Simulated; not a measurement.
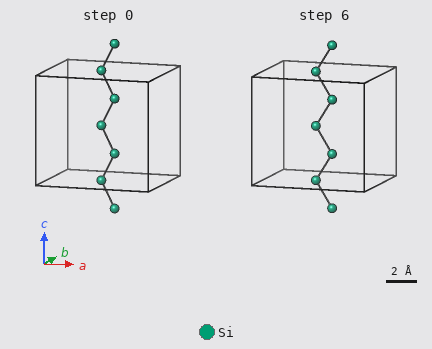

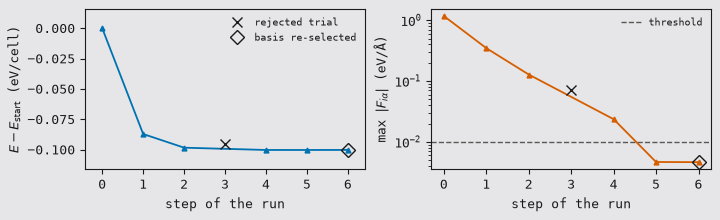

First and last geometry of a relaxation of a wire of composition Si, with the history of the run. Style: ball-and-stick. Shown: the 2 repeat of the cell, with the vacuum cut short, slightly off an axis.

Case: zigzag chain of atoms.

The calculation used an electronic-structure code, DFT PBE, scalar-relativistic, plane waves, PAW.

Input file:
```yaml
crystal:
  lattice:
    - [10.0, 0.0, 0.0]
    - [0.0, 9.3, 0.0]
    - [0.0, 0.0, 3.8368719328]
  atoms:
    - { symbol: Si, position: [0.4520391008, 0.5, 0.0], spin: 0.5 }
    - { symbol: Si, position: [0.5479608992, 0.5, 0.5], spin: 0.5 }
basis:
  ecutwfc: 420
kpoints:
  mp_grid: { grid: [1, 1, 17] }
hamiltonian:
  xc: pbe
scf:
  occupations: { method: gaussian, width: 0.05 }
output:
  forces: true
  stress: true
  eigenvalues: true
  populations: true
  write_density: true
  write_potential: true
  elf: true
  volumetric_format: npy
magnetization:
  spin_polarized: true
relax:
  adjacent_minimum: "off"
  f_tol: 0.01
  max_steps: 45
  cell: { fix: [a, b, alpha, beta, gamma], stress_tol: 0.03 }
```

Launched with:
```bash
dft run input.yaml --threads 2 --pin off --max-ram 5120MiB --backend cpu --events-out ev --progress --plain --runs-dir out
```

> Did the run converge, and what did it change?

It converged. The largest moves relative to the layer's centre, 0.11 Å, are those of Si1 and Si2. Along the periodic axis the drawn cell goes c 7.674 → 7.588 Å (−1.1 %). Some distances before and after: Si1–Si2 2.145 → 2.233 Å. Bond angles that change, for instance: Si2–Si1–Si2 126.9° → 116.3°. After 4 accepted moves (6 points after the start) the energy has fallen by 0.100 eV per cell of the calculation. The largest force component goes from 1.2 to 0.0046 eV/Å. The line search rejected the trial step at point 3 of the run, counted from 0. At 1 point the geometry stayed and the basis and grid were re-selected for the new cell (energy shift of 0.1 meV per cell of the calculation at most each time). The program noted that the starting moments weren't kept. The run may lie on a higher electronic state than the lowest, so the end point isn't shown to be the ground-state structure. Cost: 39 s on 2 threads of Arm Neoverse V1, on a shared host, peak memory 0.52 GiB.
